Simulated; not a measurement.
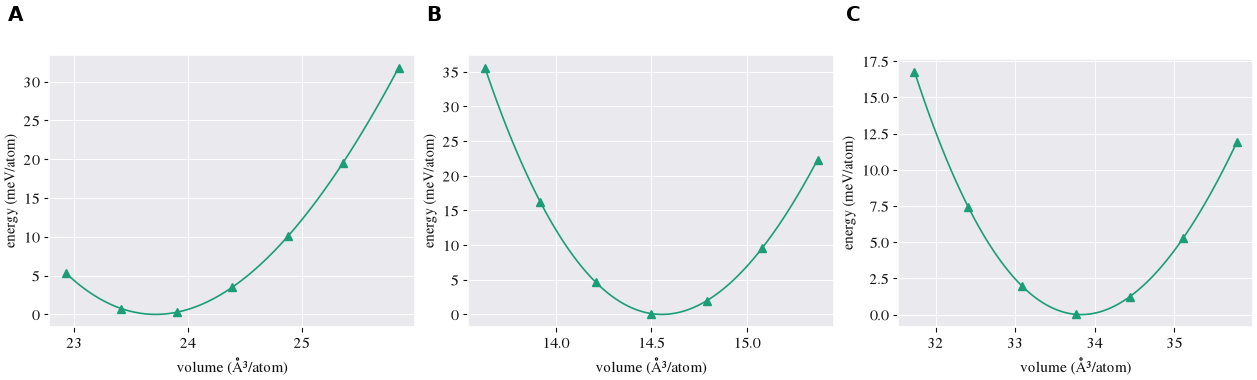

Each panel shows the energy against volume for one of these solids: MgTe, F-43m (No. 216); SnS, Fm-3m (No. 225); YN, Fm-3m (No. 225).

Method: plane-wave DFT, no spin polarisation; energies at scaled volumes of the given cell, shape and fractions fixed, counted from the fit's minimum, third-order Birch-Murnaghan fit. Level: PBE0.

### Match the panels to the solids.

A is SnS (energy from 0.29 meV/atom to 31.79 meV/atom, V0 23.71 Å³/atom, B0 61.3 GPa); B is YN (energy from 0.09 meV/atom to 35.56 meV/atom, V0 14.56 Å³/atom, B0 173 GPa); C is MgTe (energy from 0.02 meV/atom to 16.78 meV/atom, V0 33.83 Å³/atom, B0 37.2 GPa).

For MgTe, limits of the calculation: coarse k mesh.

For SnS, limits of the calculation: coarse k mesh.

Run times: 3 timed runs behind this (PBE0 equation of state; inputs of 2 atoms) took 69 s to 1.9 min of wall time each, on 2 threads of various AMD EPYC, Arm Neoverse and Intel Xeon processors. The hosts were shared, so the times are rough. The program was a development build.
